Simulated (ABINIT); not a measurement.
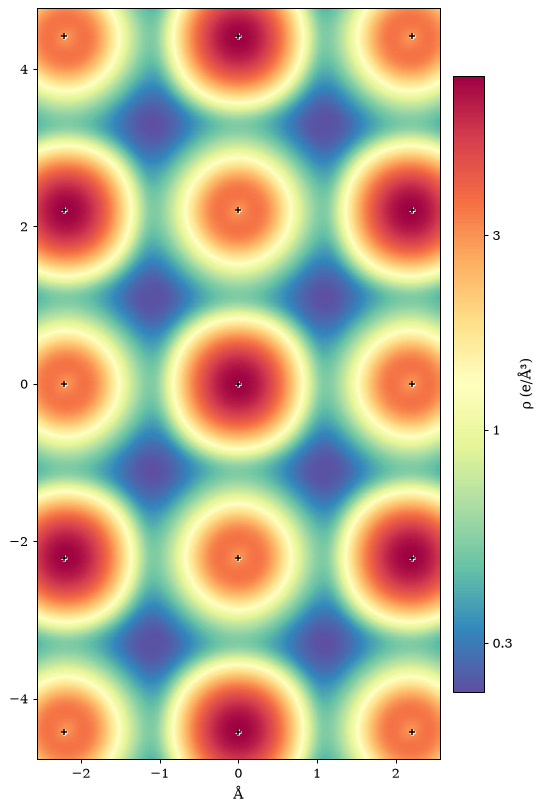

The valence pseudo-density on a plane through atoms (crosses mark nuclei in the plane).

Computed with Kohn-Sham DFT of a periodic cell, PBE, JTH PAW PBE v2.0 (ABINIT 10.8.3).

Candidates:
A. TaN, a = 4.42 Å, b = 4.42 Å, c = 4.42 Å, α = 90.00°, β = 90.00°, γ = 90.00°. Space group Fm-3m; a cell that goes back to a database of computed crystals (as listed there, or changed since), not necessarily the ambient phase.
B. MgO, a = 4.61 Å, b = 4.61 Å, c = 4.61 Å, α = 90.00°, β = 90.00°, γ = 90.00°. Space group F-43m; a generated structure, not necessarily the stable one.

Which candidate gave the map?

Answer. Candidate A: TaN on the (001) plane of the conventional cell, which holds Ta and N. Ta–N (2.21 Å): ρ is about 0.52 e/Å³ halfway. Ta–Ta (3.13 Å): the density is about 0.23 e/Å³ at the midpoint.

Run times: of two timed runs behind this (PBE single point; inputs of 2 atoms), the shorter took 16 s of wall time and the longer 31 s, on one thread of Arm Neoverse V2 or Intel Xeon Platinum 8488C (Sapphire Rapids). The hosts were shared with other jobs.
